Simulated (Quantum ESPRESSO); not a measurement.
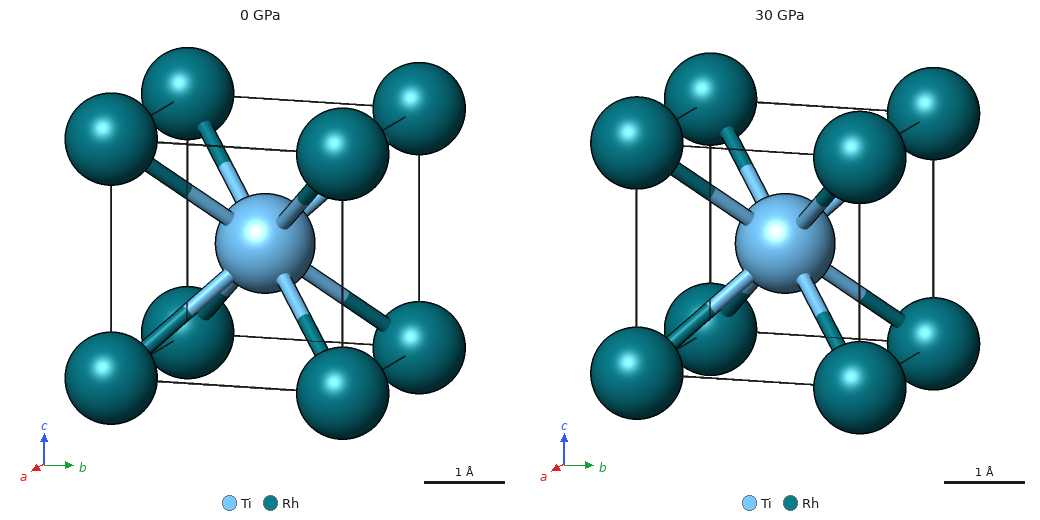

TiRh, caesium chloride (CsCl, B2) type, space group Pm-3m (No. 221), relaxed (cell and atoms) under a series of hydrostatic pressures; the conventional cell is drawn at the lowest and the highest, to one scale (sticks follow a distance rule). The start was a structure listed in the Materials Project. It needn't be the stable form of this composition.

Alike in all runs: Quantum ESPRESSO 7.5; functional PBEsol; potentials GBRV 1.5 PBEsol; cutoff 707 eV; k mesh 9 × 9 × 9 on the run's cell of 2 atoms; occupations fermi-dirac, width 0.05 eV; no spin polarisation; no spin-orbit coupling.

| pressure (GPa) | volume (Å³/atom) | a (Å) |
| --- | --- | --- |
| 0.0 | 14.490 | 3.072 |
| 2.0 | 14.355 | 3.062 |
| 5.0 | 14.164 | 3.048 |
| 10.0 | ? | ? |
| 20.0 | 13.368 | 2.990 |
| 30.0 | 12.942 | 2.958 |

Fit a third-order Birch-Murnaghan equation to the rows given and use it to fill in the volume that is left out.

The fit gives V0 = 14.49 Å³/atom, B0 = 209 GPa and B0′ = 4.2, which puts the volume at 10.0 GPa at 13.87 Å³/atom. The run gave volume 13.872 Å³/atom; a 3.027 Å.

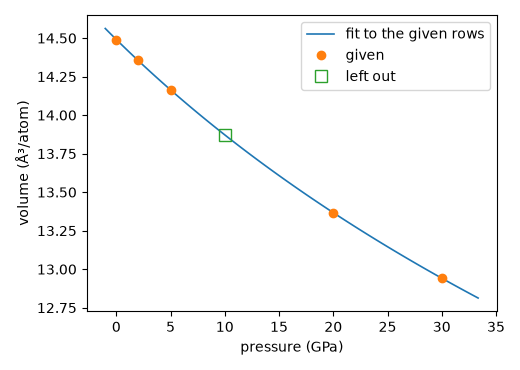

Volume against pressure, with the fit. The structure was kept in its own symmetry, so a change to another phase within this range wouldn't be seen.

Time and hardware: 6 timed runs behind this (PBEsol cell relaxation; inputs of 2 atoms) took 52 to 66 s of wall time each (median 59 s), on 2 MPI ranks of Arm Neoverse V2. Launch command: `OMP_NUM_THREADS=1 mpirun -n 2 pw.x -nk 2 -in pw.in > pw.out`. The hosts were shared with other jobs.
